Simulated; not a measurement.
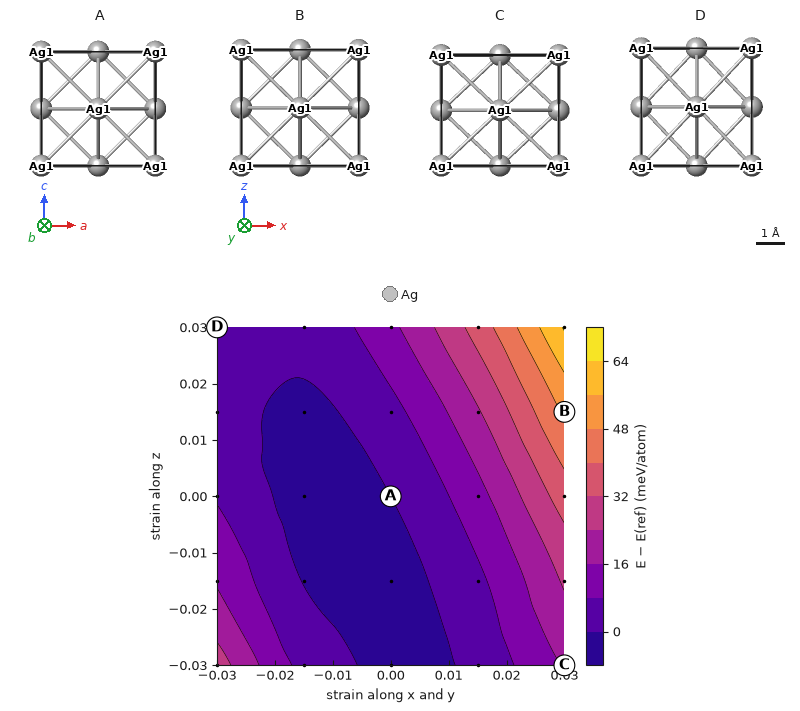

A crystal of Ag (Fm-3m): the cell is strained equally along x and y and separately along z, with the atoms kept at their fractional coordinates. x, y and z are the Cartesian axes of the input. The map is interpolated between the computed points (dots). The lettered frames are marked on it. The picture is a ball-and-stick view of the conventional cell (4 times the calculation's cell), seen along the b axis. Lengths and directions refer to the drawn axes.

The calculation used an electronic-structure code, DFT PBEsol, scalar-relativistic, plane waves, PAW. Settings: plane-wave cutoff 420 eV; k-point mesh 20 × 20 × 20; occupations gaussian; smearing width 0.15 eV; no spin polarisation. Energies (free energies at the smearing named) are counted from the cell as listed in its source, which wasn't relaxed.

What does the map show?

Answer. In pairs of (strain along x and y; strain along z): the lowest computed point lies at (−0.015, 0.000) (−2.7 meV/atom), the highest at (0.030, 0.030) (64.7 meV/atom). The valley is tilted: raising the in-plane strain is made harder by raising the strain along z. Over the ranges scanned the energy rises more along the first axis, the in-plane strain. The pressure runs from −9.7 GPa at (0.030, 0.030) to 9.8 GPa at (−0.030, −0.030). The frames lie at A (0.000, 0.000): 0.0 meV/atom, B (0.030, 0.015): 49.2 meV/atom, C (0.030, −0.030): 16.6 meV/atom, D (−0.030, 0.030): 3.2 meV/atom.

Timing: 25 of the runs behind this (PBEsol single point) took 1.8 to 6.8 s of wall time each (median 4.6 s), on one thread of AMD EPYC 9R14 (Zen 4) or Intel Xeon Platinum 8488C (Sapphire Rapids). Launch command: `dft run input.yaml --threads 1 --pin off --max-ram 2560MiB --backend cpu --events-out ev --progress --plain --runs-dir out`. The hosts were shared, so the times are rough. The program was a development build.
